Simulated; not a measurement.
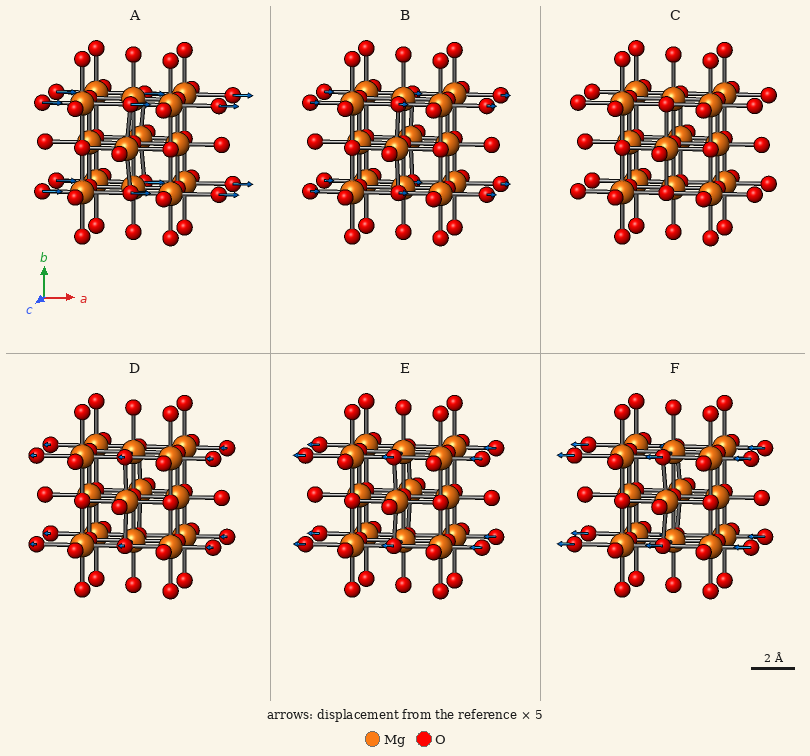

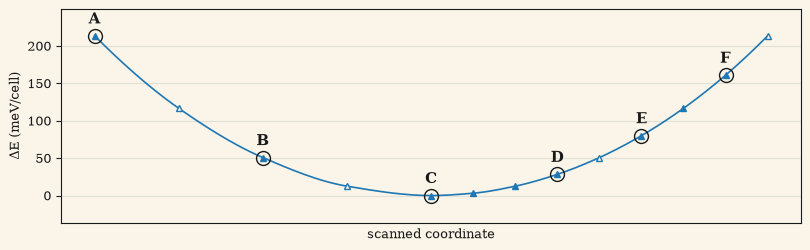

A scan of crystalline MgO (Fm-3m) along one coordinate. Hollow markers are points alike by symmetry, not computed again. A ball-and-stick model of the cell of the calculation, seen along the c axis, with a slight tilt. Blue arrows: displacements from the reference.

The calculation used an electronic-structure code, DFT PBE, scalar-relativistic, plane waves, PAW. Settings: plane-wave cutoff 420 eV; k-point mesh 6 × 6 × 6; occupations gaussian; smearing width 0.05 eV; no spin polarisation. Energies (free energies at the smearing named) are counted from the relaxed crystal.

**Which coordinate changes from frame to frame?**

An O atom (one in each cell of 8 atoms) is moved towards the nearest copy of atom 1 (Mg) at 2.127 Å, all else fixed. In the frames the displacement is −0.20 Å (A), −0.10 Å (B), 0.00 Å (C), 0.075 Å (D), 0.125 Å (E), 0.175 Å (F). Of the computed points the lowest is at the displacement 0.00 Å, 0.0 meV/cell. The end points stand at 213.4 meV/cell (−0.20 Å) and 213.4 meV/cell (0.20 Å). A fit over the points gives a curvature at zero of about 10 eV/Å². The well is symmetric. At the highest point the shortest interatomic distance is 1.93 Å, against 2.13 Å in the reference. The distortion takes the space group from Fm-3m to P4mm.

Time and hardware: 9 of the runs behind this (PBE single point; inputs of 8 atoms) took 7.1 to 22 s of wall time each (median 15 s), on one thread of Arm Neoverse N1. Launch command: `dft run input.yaml --threads 1 --pin off --max-ram 2560MiB --backend cpu --events-out ev --progress --plain --runs-dir out`. The hosts were shared with other jobs. The program was a development build.
